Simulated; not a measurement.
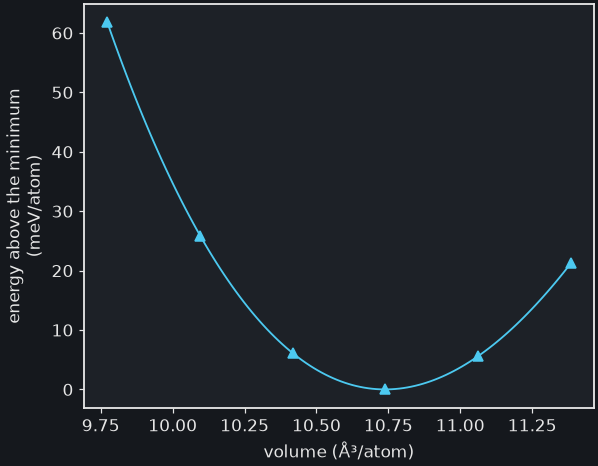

The plot gives the computed energy above the minimum against volume.

Computed with an electronic-structure code: third-order Birch-Murnaghan fit to density functional energies at scaled volumes of the given relaxed cell, shape and atoms relaxed at each volume; energies count from the fitted minimum; plane waves with PAW datasets, Γ-centred k mesh. Level: r2SCAN, no spin polarisation.

Q: For which of these solids was it computed?
A. YNi₂B₂C, I4/mmm (No. 139)
B. PbAu₂, Fd-3m (No. 227)
C. SiO₂, P4_12_12 (No. 92)

A: A, YNi₂B₂C: energy above the minimum from 0.0 meV/atom to 61.8 meV/atom, V0 10.74 Å³/atom, B0 194 GPa. The others give: PbAu₂, energy above the minimum from −0.1 meV/atom to 122.2 meV/atom, V0 21.7 Å³/atom, B0 95.8 GPa; SiO₂, energy above the minimum from 0.0 meV/atom to 2.5 meV/atom, V0 14.32 Å³/atom, B0 14.6 GPa.

For PbAu₂, limits of the calculation: a crossing between the sampled k points may be missed; narrow smearing for a metal.

For YNi₂B₂C, limits of the calculation: no spin polarisation, a magnetic state may lie lower.

Timing: 19 of the runs behind this (inputs of 6 to 12 atoms) took 28 s to 5 min of wall time each (median 2.4 min), on 1 to 2 threads of various AMD EPYC, Arm Neoverse and Intel Xeon processors. The hosts were shared, so the times are rough. The program was a development build.
